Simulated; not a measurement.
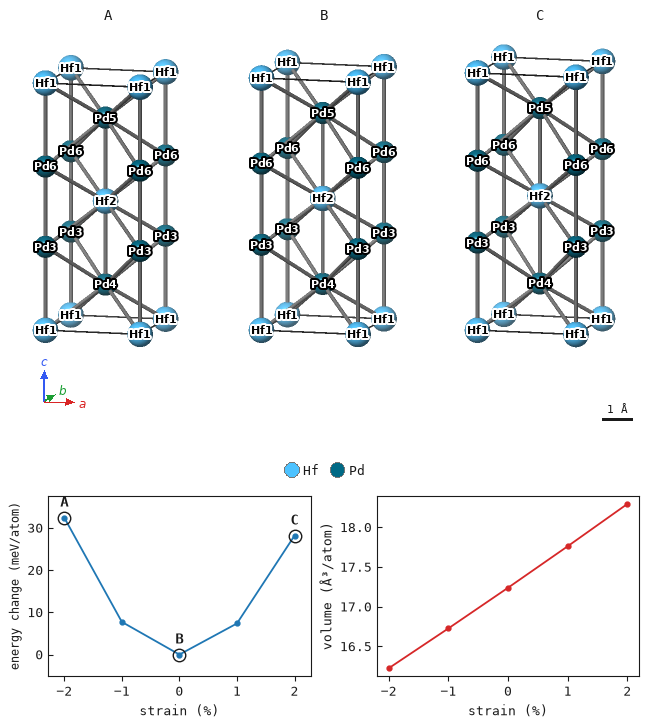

Members of a series of calculations on crystalline HfPd2 (set up in I4/mmm), marked on the first curve. Style: ball-and-stick. Shown: the cell of the calculation, slightly off an axis.

The calculation used DFT PBE, scalar-relativistic, plane waves, PAW. (plane-wave cutoff 420 eV; k-point mesh 10 × 10 × 4; occupations gaussian; smearing width 0.1 eV; no spin polarisation)

Question: Which kind of strain is it, and how does the structure respond?

Answer: Equal strain along all axes, cell held, atoms relaxed. A (strain −2.0 %): energy change 32.4 meV/atom, volume 16.22 Å³ per atom. B (strain 0.0 %): energy change 0.0 meV/atom, volume 17.24 Å³ per atom. C (strain 2.0 %): energy change 28.2 meV/atom, volume 18.29 Å³ per atom. The rest compares A with C. The volume changes by +12.8 %, with a = b 3.365 → 3.502 Å (+4.1 %), c 8.599 → 8.950 Å (+4.1 %). Among the bonded contacts that change: Hf–Pd 2.903 → 3.050 Å, Pd–Pd 2.816 → 2.962 Å, Hf–Pd 2.759 → 2.857 Å.

Wall times with 6 atoms in the input, where recorded: PBE single point, 19 s; PBE relaxation (4 runs), 73 s to 2.1 min each. They ran on one thread (processor not recorded). Each time covers all that its run computed. The program was a development build.
